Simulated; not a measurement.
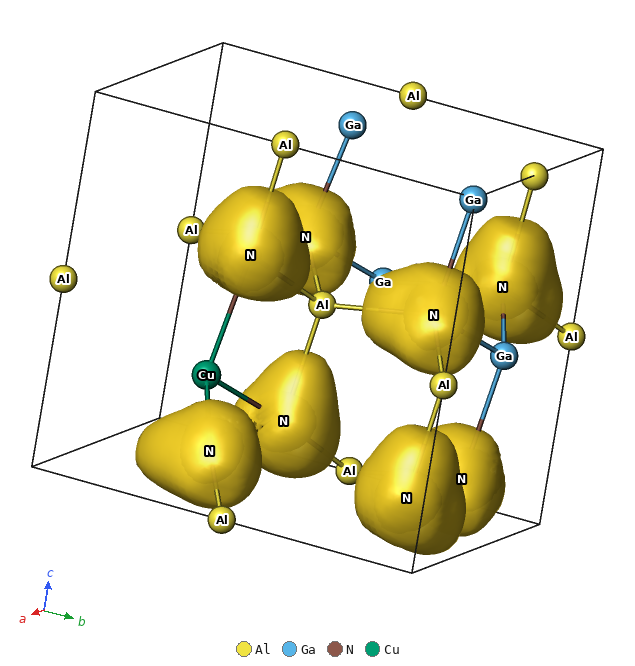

Figure 1: Al4Ga4CuN8 (cell with a defect). Isosurface of the electron localisation function at 0.75 (yellow), seen slightly off an axis. Only the valence region is drawn (cores and ρ < 0.01 e/Å³ removed). Sticks mark near contacts.

The program warned that a starting moment wasn't kept; spin-polarised, but the moments vanished.

Theory: DFT PBE, scalar-relativistic, plane waves, PAW.

In a PAW calculation such maps are meaningful between the atoms, not at the nuclei.

Input

```
crystal:
  lattice:
    - [3.1682734786, 3.1682734786, 4.4631407452]
    - [3.1682734786, -3.1682734786, -4.4631407452]
    - [-3.1682734786, 3.1682734786, -4.4631407452]
  atoms:
    - { symbol: Al, position: [0.5, 0.5, 0.5] }
    - { symbol: Al, position: [0.5, 0.0, 0.0] }
    - { symbol: Al, position: [0.0, 0.0, 0.5] }
    - { symbol: Al, position: [0.0, 0.5, 0.0] }
    - { symbol: Ga, position: [0.5, 0.5, 0.0] }
    - { symbol: Ga, position: [0.5, 0.0, 0.5] }
    - { symbol: Ga, position: [0.0, 0.0, 0.0] }
    - { symbol: Ga, position: [0.0, 0.5, 0.5] }
    - { symbol: "N", position: [0.25, 0.3808625417, 0.1308625417] }
    - { symbol: "N", position: [0.25, 0.8808625417, 0.6308625417] }
    - { symbol: "N", position: [0.75, 0.8808625417, 0.1308625417] }
    - { symbol: "N", position: [0.75, 0.3808625417, 0.6308625417] }
    - { symbol: "N", position: [0.75, 0.8691374583, 0.6191374583] }
    - { symbol: "N", position: [0.75, 0.3691374583, 0.1191374583] }
    - { symbol: "N", position: [0.25, 0.3691374583, 0.6191374583] }
    - { symbol: "N", position: [0.25, 0.8691374583, 0.1191374583] }
    - { symbol: Cu, position: [0.5007964649, 0.243683626, 0.2609483038], spin: 1.0 }
basis:
  ecutwfc: 420
  xc_grid: 2
kpoints:
  mp_grid: { grid: [3, 3, 3], shift: [0.0, 0.0, 0.0] }
hamiltonian:
  xc: pbe
scf:
  occupations: { method: gaussian, width: 0.02 }
output:
  forces: true
  stress: false
  eigenvalues: true
  populations: true
  write_density: true
  write_potential: true
  elf: true
  volumetric_format: npy
magnetization:
  spin_polarized: true
relax:
  adjacent_minimum: "off"
  f_tol: 0.02
  max_steps: 60
```

Run with:

```sh
dft run input.yaml --threads 4 --pin off --max-ram 8192MiB --backend cpu --events-out ev --progress --plain --runs-dir out
```

The fields are those of the relaxed geometry.

### What do the ELF domains correspond to?

The ELF exceeds this value in eight regions on N in which the atom's valence shell and bonds are merged, counted in one cell of 17 atoms. Regions shared between cells count once. Along the contacts the grid gives the following. Al–N (1.85 Å): the ELF peaks at about 0.90 between the atoms. Ga–N (1.92 Å): the ELF peaks at about 0.85 in the valence shell of N, 0.6 Å from its nucleus, and is about 0.45 at the midpoint.

### Does the calculation make it a metal, or give it a gap?

It has no gap at the Fermi level in this calculation.

A run of the PBE relaxation behind this (17 atoms in its input) took 67 s of wall time on 4 threads of Arm Neoverse V2, with a peak memory of 0.84 GiB. The host was shared with other jobs. The program was a development build.
